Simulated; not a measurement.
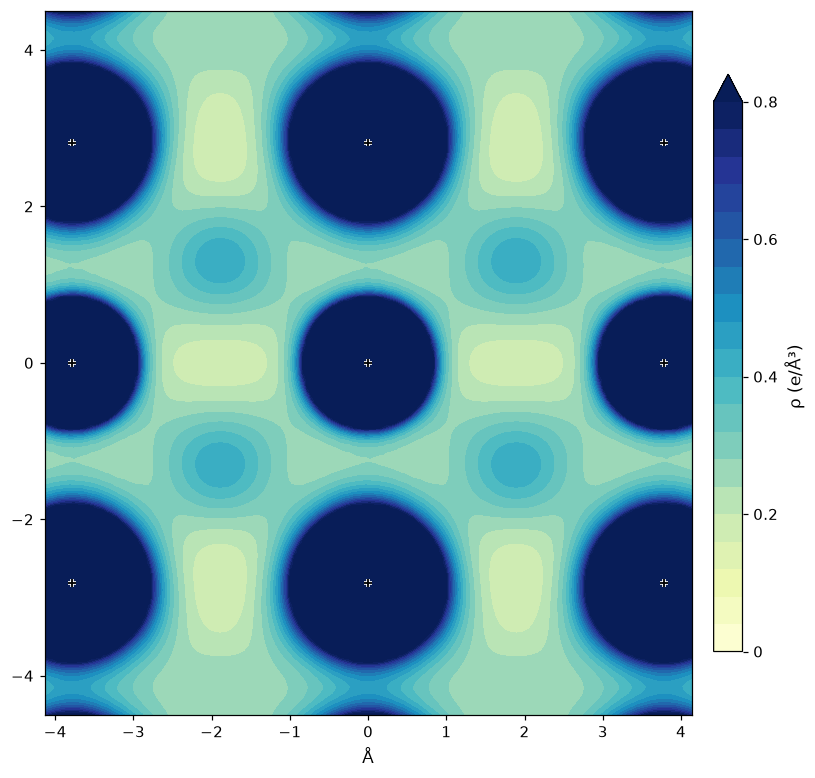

The valence charge density (pseudo) on a plane through atoms (crosses mark nuclei in the plane).

Level of theory: DFT PBEsol, scalar-relativistic, plane waves, PAW.

Candidates:
A. TePt, a = 3.90 Å, b = 3.90 Å, c = 18.82 Å, α = 90.00°, β = 90.00°, γ = 120.00°. Space group R-3m; computed pressure about 8 GPa in this cell.
B. YHg, a = 3.68 Å, b = 3.68 Å, c = 3.68 Å, α = 90.00°, β = 90.00°, γ = 90.00°. Space group P4mm; changed on purpose from its base cell (atom 2 (Hg) moved by (-0.100, +0.000) A along y and z); computed without spin polarisation.
C. VPt₂, a = 2.71 Å, b = 3.78 Å, c = 8.30 Å, α = 90.00°, β = 90.00°, γ = 90.00°. Space group Immm; computed without spin polarisation.

Question: Which candidate gave the map?

Answer: Candidate C: VPt₂ on the (100) plane of the conventional cell, which holds V and Pt.

Time and hardware: 3 timed runs behind this (inputs of 2 to 4 atoms) needed 25 s to 7.4 min of wall time each, on one thread of Arm Neoverse V1 or Arm Neoverse V2. The hosts were shared, and the program was a development build.
